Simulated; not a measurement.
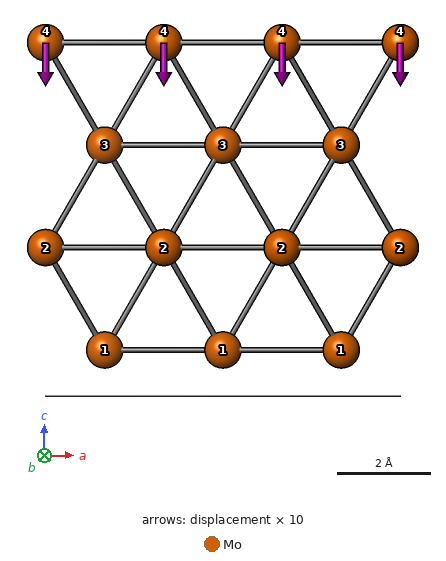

This is a constrained relaxation of a slab of composition Mo (cut from the Im-3m phase). The starting structure is drawn; purple arrows show the displacements, 10 times their true length.

Style: ball-and-stick. Shown: the 3 × 3 repeat of the cell, outlined in the plane, without the vacuum, along the b axis.

Case: clean slab, lower half held. The slab is the (1 1 0) face of Mo. 2 atoms are held fixed.

Theory: DFT PBEsol, scalar-relativistic, plane waves, PAW. Settings: plane-wave cutoff 420 eV; k-point mesh 11 × 11 × 1; occupations gaussian; smearing width 0.1 eV; no spin polarisation; dipole correction; atoms relaxed in a fixed cell; force threshold 0.03 eV/Å; at most 70 steps.

Question: What happened in the run?

Answer: Over 3 accepted moves (5 points after the start) the energy falls by 32.5 meV per cell of the calculation. The largest force component left free by the constraints goes from 0.65 to 0.0004 eV/Å. The line search rejected the trial step at point 1 of the run, counted from 0. 1 step only repeated the SCF at the same geometry. The largest move is that of Mo4, 0.096 Å along the normal (−c). The lattice vectors keep their values. Near-neighbour distances that change, for instance: Mo3–Mo4 2.710 → 2.632 Å, Mo3–Mo4 (another image) 3.129 → 3.062 Å. Bond angles that change, for instance: Mo3–Mo4–Mo3 70.5° → 73.0°. The run took about 40 core-seconds on a shared host.
